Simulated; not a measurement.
**Ca: 5 runs along one coordinate**

System: Ca (P6₃/mmc, 2 atoms in the cell).
Method: DFT PBEsol, scalar-relativistic, plane waves, PAW, no spin polarisation.

The 5 runs differ only in the geometry, by a strain of the cell at fixed fractional positions. Against run 3, the strain is εzz = η. The structure derives from an entry of the Crystallography Open Database.

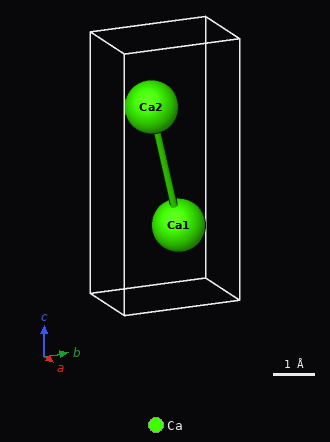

Figure 1. The structure of run 3 (ball-and-stick view of the cell of the calculation, seen slightly off an axis; atoms are numbered from 1 in the order of the input). An atom can appear more than once, as a periodic image.

### Input of run 3
```yaml
crystal:
  lattice:
    - [3.860599535, 0.0, 0.0]
    - [-1.9302997675, 3.3433772711, 0.0]
    - [0.0, 0.0, 6.52]
  atoms:
    - { symbol: Ca, position: [0.3333333333, 0.6666666667, 0.25] }
    - { symbol: Ca, position: [0.6666666667, 0.3333333333, 0.75] }
basis:
  ecutwfc: 420
kpoints:
  mp_grid: { grid: [12, 12, 8] }
hamiltonian:
  xc: pbesol
scf:
  occupations: { method: gaussian, width: 0.15 }
output:
  forces: true
  stress: true
  eigenvalues: true
```

Command:
```bash
dft run input.yaml --threads 1 --pin off --max-ram 2560MiB --backend cpu --events-out ev --progress --plain --runs-dir out
```

Lattice vectors (Å) and fractional positions of run 3:
```
   3.860600    0.000000    0.000000
  -1.930300    3.343377    0.000000
   0.000000    0.000000    6.520000
Ca  0.333333  0.666667  0.250000
Ca  0.666667  0.333333  0.750000
```

Run 4 differs from it as follows:
```diff
-    - [0.0, 0.0, 6.52]
+    - [0.0, 0.0, 6.6178]
```

### Results, with one run withheld

```csv
run,strain parameter η (%),"free energy per atom, from the lowest run given (meV)",pressure (GPa)
1,−3.0000,0.00,−0.01
2,−1.5000,0.84,−0.29
3,0.0000,4.07,−0.55
4,1.5000,?,?
5,3.0000,17.00,−0.99
```

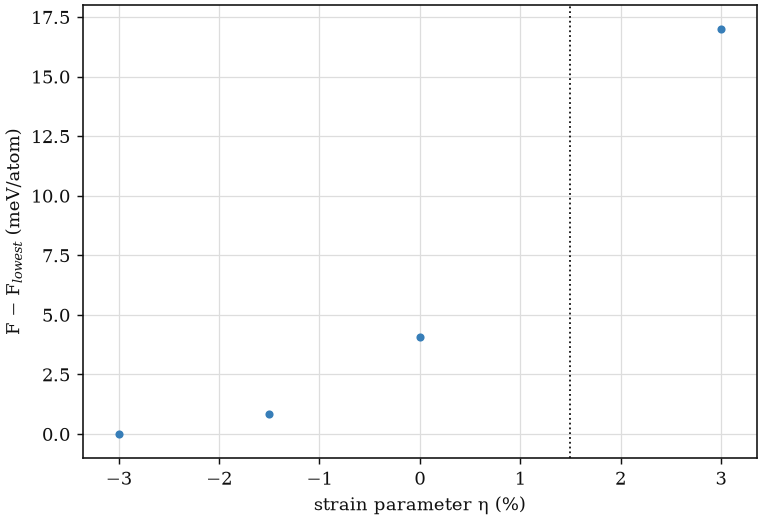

Figure 2. Free energy per atom of the runs given; the dotted line marks run 4.

What should run 4 give?

A quadratic polynomial in the coordinate, fitted to the 4 runs given, misses them by at most 0.05 meV per atom. With x = η + 0.3750, it reads F = 3.0374 + 2.4658 x + 0.49576 x² (meV per atom). At run 4 it gives 9.40 meV per atom, and the run itself gives 9.52. The fit has its minimum at η = −2.8619 %.

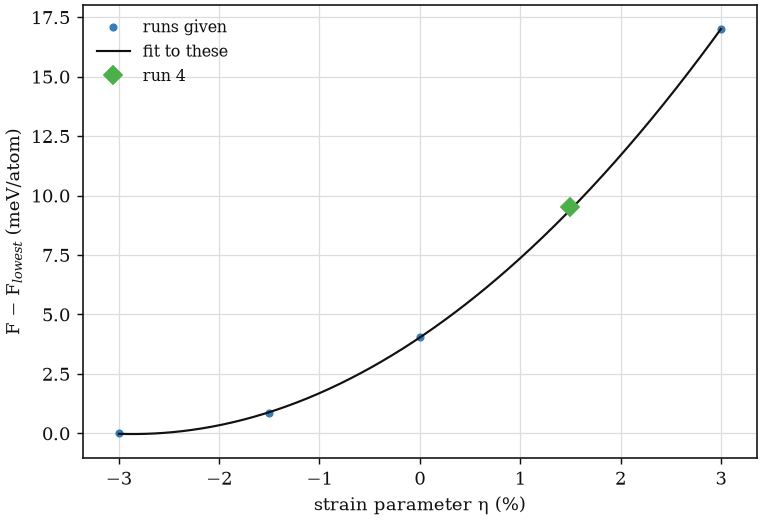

Figure 3. The fit and the withheld run.

### Output, shortened to warnings, some set-up lines, iterations and results (run 4)
```
Basis set: ecut = 420 eV, 1655 PW (Γ), exchange–correlation on 54×54×90 points (8 copies of the dense FFT grid, shifted against one another)
Symmetry: 24 space group operations
k-points: 95 of 1152
Initial density: superposition of atomic densities (neutral atoms: chi_scale 0, normalization atom), corrected by the library's trained network
[...]
SCF iter   1: F=—  HF=-3587.452110 eV  |F-HF|=—  |Δ(HF+E_count)|=         —  Δρ=2.45e-3  dr2=7.12e-3  ethr=1.77e-3  ⟨swp⟩=7.0  Hψ=8472  notcnv=0
SCF iter   2: F=—  HF=-3587.451295 eV  |F-HF|=—  |Δ(HF+E_count)|=   8.15e-4  Δρ=1.32e-3  dr2=2.48e-3  ethr=3.56e-5  ⟨swp⟩=1.6  Hψ=2278  notcnv=0
SCF iter   3: F=—  HF=-3587.450745 eV  |F-HF|=—  |Δ(HF+E_count)|=   5.49e-4  Δρ=3.63e-4  dr2=2.57e-4  ethr=1.24e-5  ⟨swp⟩=2.5  Hψ=1955  notcnv=0
SCF iter   4: F=—  HF=-3587.450686 eV  |F-HF|=—  |Δ(HF+E_count)|=   5.90e-5  Δρ=7.27e-5  dr2=2.10e-6  ethr=1.29e-6  ⟨swp⟩=2.0  Hψ=1486  notcnv=0
SCF iter   5: F=—  HF=-3587.450683 eV  |F-HF|=—  |Δ(HF+E_count)|=   3.03e-6  Δρ=1.44e-5  dr2=3.06e-7  ethr=1.05e-8  ⟨swp⟩=2.0  Hψ=2338  notcnv=0
SCF iter   6: F=-3587.450683 eV  HF=-3587.450683 eV  |F-HF|=2.20e-10  |Δ(HF+E_count)|=   1.29e-8  Δρ=2.83e-6  dr2=1.00e-8  ethr=5.00e-10  ⟨swp⟩=5.3  Hψ=5958  notcnv=0
SCF 1 converged in 6 iterations: F = -3587.450683 eV  dr2 = 1.00e-8
SCF converged after 6 iterations
Free energy (F): -3587.450683 eV
Harris-Foulkes:  -3587.450683 eV  (|F-HF|=2.20e-10)
Internal energy: -3587.424406 eV  (E = F + TS)
E sigma→0 (E₀):  -3587.437545 eV
Entropy (-TS):   -0.026277 eV (-13.139 meV/atom)
Fermi energy:    4.837204 eV
--- Per-component energies (eV) ---
  E_band       = -352.016058
  E_kinetic    = 550.091723
  E_local      = -1706.335746  (includes V_loc(G=0)·N_el)
  E_nonlocal   = 129.329272
  E_hartree    = 570.220001
  E_xc         = -268.182196
  E_vxc        = -335.977080  (∫ρ·V_xc dr)
  E_paw        = -1673.395801  (= ΣΔE_a)
  E_vpaw       = -129.566089  (= ΣTr[D̂ρ^β])
  E_aug_tail   = -0.000011  (compensation charges beyond the density's cutoff)
  E_ewald      = -1189.389237
  E_core_change = 0.237589  (= ΣΔE_core)
  E_smearing   = -0.026277  (= −TS)
  E_closure    = 0.000000  (closes the sum)
  Σ components = -3587.450683   (vs F -3587.450683, Δ=0.00e0)
--- Forces (eV/Å), atoms counted from 1 ---
  atom   1  Ca    -0.00000000    -0.00000000    -0.00000000
  atom   2  Ca    -0.00000000     0.00000000     0.00000000
  max |Σ_I F_I| component: 6.94e-18 eV/Å
--- Stress (GPa, compression-positive) ---
       -0.346675       0.000000       0.000000
        0.000000      -0.346675       0.000000
        0.000000       0.000000      -1.647298
  P = ⅓ Tr σ = -0.7802 GPa (-7.802 kbar)
```

Time and hardware: 5 timed runs behind this (PBEsol single point; inputs of 2 atoms) took 4.7 to 4.8 s of wall time each (median 4.7 s), on one thread of Arm Neoverse V1. The hosts were shared, so the times are rough. The program was a development build.
